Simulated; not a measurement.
## A series of single points on Ta

System: Ta (1 atom in the cell).
Method: Kohn-Sham DFT of a periodic cell, PBE, built-in PAW, no spin polarisation.

The 6 runs differ only in the geometry, by an even scaling of the cell at fixed fractional positions. The structure derives from an entry of the Crystallography Open Database.

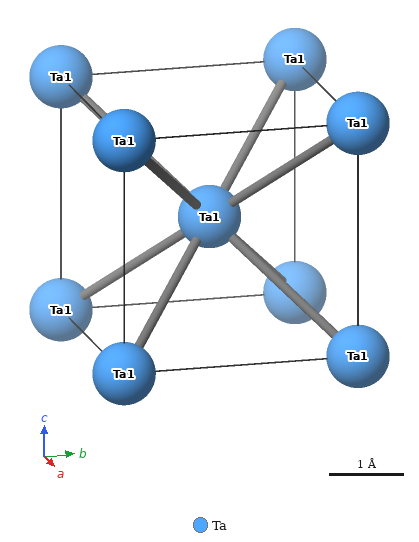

Figure 1. The structure of run 4 (ball-and-stick view of the cell 2 times as large as that of the calculation, set on its symmetry axes, seen slightly off an axis; atoms are numbered from 1 in the order of the input).

## Input of run 4
```yaml
crystal:
  lattice:
    - [-1.65128, 1.65128, 1.65128]
    - [1.65128, -1.65128, 1.65128]
    - [1.65128, 1.65128, -1.65128]
  atoms:
    - { symbol: Ta, position: [0.0, 0.0, 0.0] }
hamiltonian:
  xc: pbe
  pseudopotentials: { kind: paw }
kpoints:
  mp_grid: { grid: [11, 11, 11] }
scf:
  occupations: { method: fermi_dirac, width: 0.05 }
output:
  forces: true
  stress: true
  eigenvalues: true
```

Command:
```bash
dft run input.yaml --threads 2 --pin off --max-ram 5632MiB --backend cpu --events-out ev --progress --plain --runs-dir out
```

Run 3 differs from it as follows:
```diff
-    - [-1.65128, 1.65128, 1.65128]
-    - [1.65128, -1.65128, 1.65128]
-    - [1.65128, 1.65128, -1.65128]
+    - [-1.64019725, 1.64019725, 1.64019725]
+    - [1.64019725, -1.64019725, 1.64019725]
+    - [1.64019725, 1.64019725, -1.64019725]
```

## Results, with one run withheld

| run | volume per atom (Å³) | free energy per atom, from the lowest run given (meV) | pressure (GPa) |
| --- | --- | --- | --- |
| 1 | 16.930 | 63.98 | 17.19 |
| 2 | 17.290 | 31.54 | 11.77 |
| 3 | 17.650 | ? | ? |
| 4 | 18.010 | 0.00 | 2.59 |
| 5 | 18.731 | 5.60 | −4.83 |
| 6 | 19.091 | 20.12 | −8.03 |

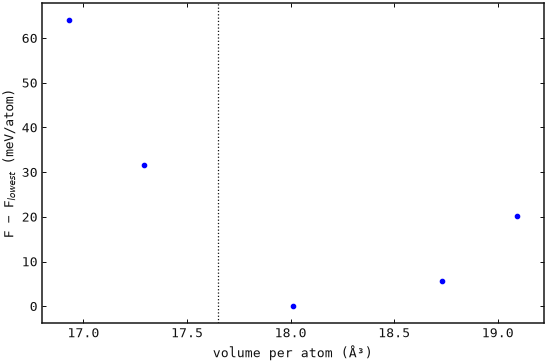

Figure 2. Free energy per atom of the runs given; the dotted line marks run 3.

Estimate the energy of run 3 from the others.

A cubic polynomial in V^(−2/3) (the Birch–Murnaghan form), fitted to the 5 runs given, misses them by at most 0.02 meV per atom. With x = V^(−2/3) − 0.14571 Å⁻², it reads F = 0.51724 + 3411.1 x + 1.2057e+06 x² + 1.5339e+06 x³ (meV per atom). At run 3 it gives 10.61 meV per atom, and the run itself gives 10.62. The slope of the fit gives a pressure −dF/dV of 6.94 GPa there, and the run prints 6.93 GPa. The fit has its minimum at 18.245 Å³ per atom, where V d²F/dV² gives 195 GPa: the bulk modulus at this level, since symmetry fixes the shape and the positions.

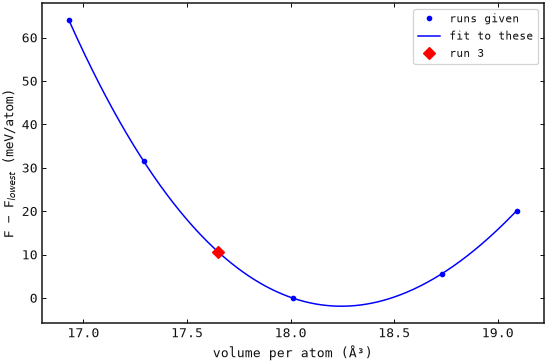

Figure 3. The fit and the withheld run.

## Output, shortened to warnings, some set-up lines, iterations and results (run 3)
```
Basis set: ecut = 420 eV, 369 PW (Γ), exchange–correlation on 40×40×40 points (8 copies of the dense FFT grid, shifted against one another)
Symmetry: 48 space group operations
k-points: 56 of 1331
Initial density: superposition of atomic densities (neutral atoms: chi_scale 0, normalization atom), corrected by the library's trained network
[...]
SCF iter   1: F=—  HF=-9932.246325 eV  |F-HF|=—  |Δ(HF+E_count)|=         —  Δρ=2.26e-3  dr2=2.71e-4  ethr=1.77e-3  ⟨swp⟩=5.8  Hψ=3551  notcnv=0
SCF iter   2: F=—  HF=-9932.246148 eV  |F-HF|=—  |Δ(HF+E_count)|=   1.77e-4  Δρ=1.02e-3  dr2=5.13e-5  ethr=2.08e-6  ⟨swp⟩=2.3  Hψ=1391  notcnv=0
SCF iter   3: F=—  HF=-9932.246211 eV  |F-HF|=—  |Δ(HF+E_count)|=   6.30e-5  Δρ=1.68e-4  dr2=1.31e-6  ethr=3.94e-7  ⟨swp⟩=1.9  Hψ=723  notcnv=0
SCF iter   4: F=-9932.246212 eV  HF=-9932.246212 eV  |F-HF|=1.27e-8  |Δ(HF+E_count)|=   1.16e-6  Δρ=1.81e-5  dr2=2.36e-8  ethr=1.01e-8  ⟨swp⟩=2.0  Hψ=946  notcnv=0
SCF iter   5: F=-9932.246212 eV  HF=-9932.246212 eV  |F-HF|=6.86e-10  |Δ(HF+E_count)|=   7.54e-9  Δρ=6.82e-6  dr2=1.89e-9  ethr=1.81e-10  ⟨swp⟩=2.3  Hψ=822  notcnv=0
SCF iter   6: F=-9932.246212 eV  HF=-9932.246212 eV  |F-HF|=7.28e-12  |Δ(HF+E_count)|=  5.29e-10  Δρ=3.89e-7  dr2=8.57e-12  ethr=1.46e-11  ⟨swp⟩=2.1  Hψ=1911  notcnv=0
SCF 1 converged in 6 iterations: F = -9932.246212 eV  dr2 = 8.57e-12
SCF converged after 6 iterations
Free energy (F): -9932.246212 eV
Harris-Foulkes:  -9932.246212 eV  (|F-HF|=7.28e-12)
Internal energy: -9932.238942 eV  (E = F + TS)
E sigma→0 (E₀):  -9932.242577 eV
Entropy (-TS):   -0.007270 eV (-7.270 meV/atom)
Fermi energy:    19.074074 eV
--- Per-component energies (eV) ---
  E_band       = -97.454145
  E_kinetic    = 366.924585
  E_local      = -535.859140  (includes V_loc(G=0)·N_el)
  E_nonlocal   = 15.186240
  E_hartree    = 187.020363
  E_xc         = -218.809043
  E_vxc        = -204.519127  (∫ρ·V_xc dr)
  E_paw        = -8396.830836  (= ΣΔE_a)
  E_vpaw       = -113.227575  (= ΣTr[D̂ρ^β])
  E_aug_tail   = 0.000144  (compensation charges beyond the density's cutoff)
  E_ewald      = -1349.871255
  E_smearing   = -0.007270  (= −TS)
  E_closure    = 0.000000  (closes the sum)
  Σ components = -9932.246212   (vs F -9932.246212, Δ=0.00e0)
--- Forces (eV/Å), atoms counted from 1 ---
  atom   1  Ta     0.00000000    -0.00000000    -0.00000000
  max |Σ_I F_I| component: 2.98e-32 eV/Å
--- Stress (GPa, compression-positive) ---
        6.929129      -0.000000      -0.000000
        0.000000       6.929129      -0.000000
        0.000000       0.000000       6.929129
  P = ⅓ Tr σ = 6.9291 GPa (69.291 kbar)
```

Notes: Spin–orbit coupling is left out, which matters for Ta.

Time and hardware: 6 timed runs behind this (PBE single point) needed 0.39 to 0.41 s of wall time each (median 0.4 s), on 2 threads of Arm Neoverse V2. The hosts were shared, so the times are rough. The program was a development build.
